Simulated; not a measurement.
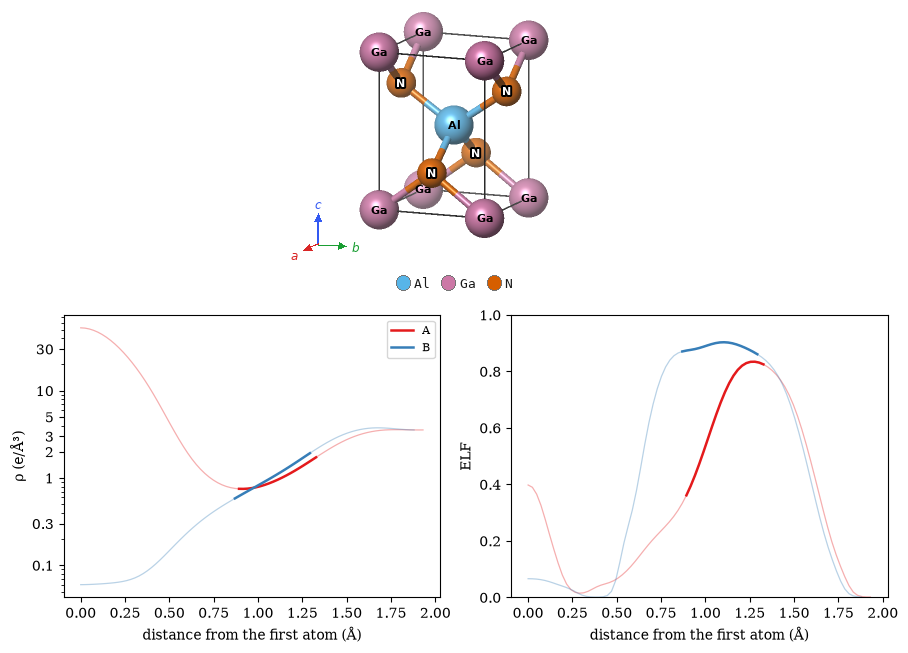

*AlGaN₂. Valence electron density and electron localisation function along straight lines between neighbouring atoms. Thin, pale parts lie inside the atomic spheres. The structure is drawn too.*

Space group P-4m2; a cell that goes back to a database of computed crystals (as listed there, or changed since), not necessarily the ambient phase.

The calculation used DFT LDA, scalar-relativistic, plane waves, PAW.

The density is the valence pseudo-density of a PAW calculation; it isn't the true density close to the nuclei.

Q: Which curve belongs to which contact (Al–N and Ga–N)? The first atom named is at distance zero.

A: Curve A: Ga–N (1.93 Å): ρ at the midpoint is about 0.77 e/Å³; the ELF peaks at about 0.85 in the valence shell of N, 0.7 Å from its nucleus, and is about 0.45 at the midpoint. Curve B: Al–N (1.88 Å): ρ is about 0.7 e/Å³ halfway; the ELF peaks at about 0.90 between the atoms; a shared but strongly polarised pair.

Run time: a run of the LDA cell relaxation behind this (4 atoms in its input) took 30 s (wall time) on one thread of Intel Xeon Platinum 8488C (Sapphire Rapids), with a peak memory of 0.43 GiB. The host was shared with other jobs. The program was a development build.
